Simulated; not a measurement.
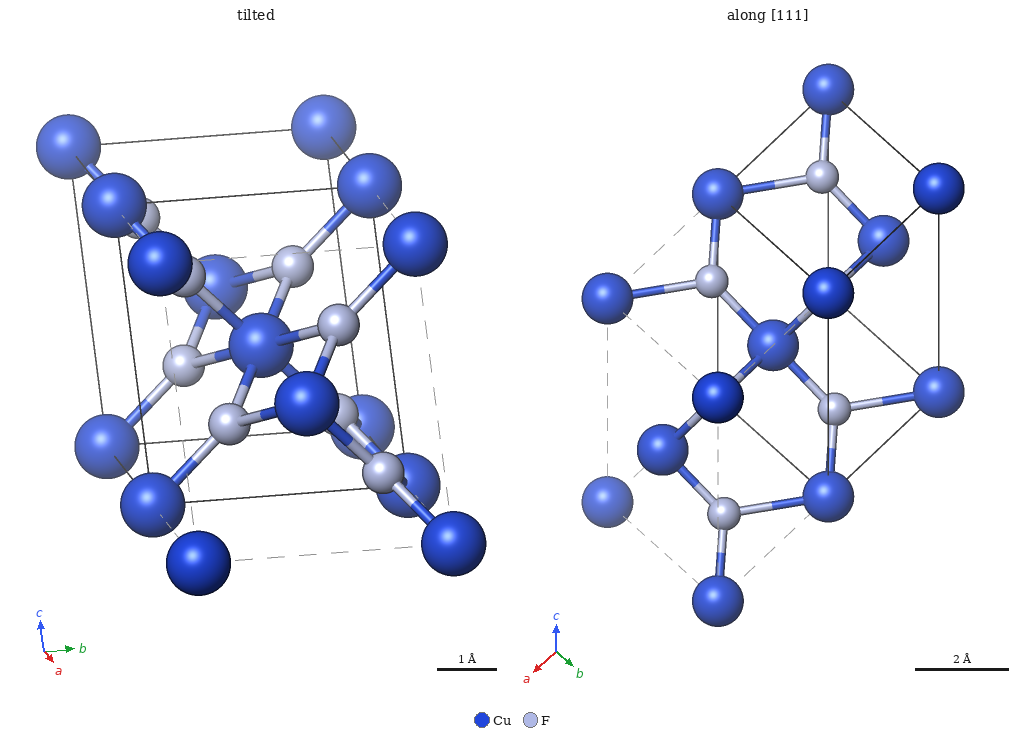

Shown here is a ball-and-stick view of the crystal, taken slightly off an axis and along [111]. The solid box is one conventional unit cell, and 2×1×1 cells are shown. Cell: a = 3.311 Å, b = 4.528 Å, c = 5.329 Å, α = 90.00°, β = 121.44°, γ = 90.00°.

It has the composition CuF2. Space group P2_1/c (No. 14), lattice primitive monoclinic. In the cell are 2 Cu, 4 F, which makes 2 formula units. Cu sits among six F in a distorted octahedral arrangement at about 1.9 to 2.3 Å. F is linked to three Cu at about 1.9 to 2.3 Å. The bonds build a three-dimensional framework.

The structure is a structure as deposited in the Crystallography Open Database, scaled to 99.2 % of the listed volume; no relaxation was done. It was run through an electronic-structure code as a DFT input.

At this level of theory the cell isn't at rest (compressed, at 6 GPa), so its distances can differ from those at equilibrium, the more so the softer the solid.

Cost: the run behind this (12 atoms in its input) took 1.9 min of wall time on 2 threads (processor not recorded). The program was a development build.
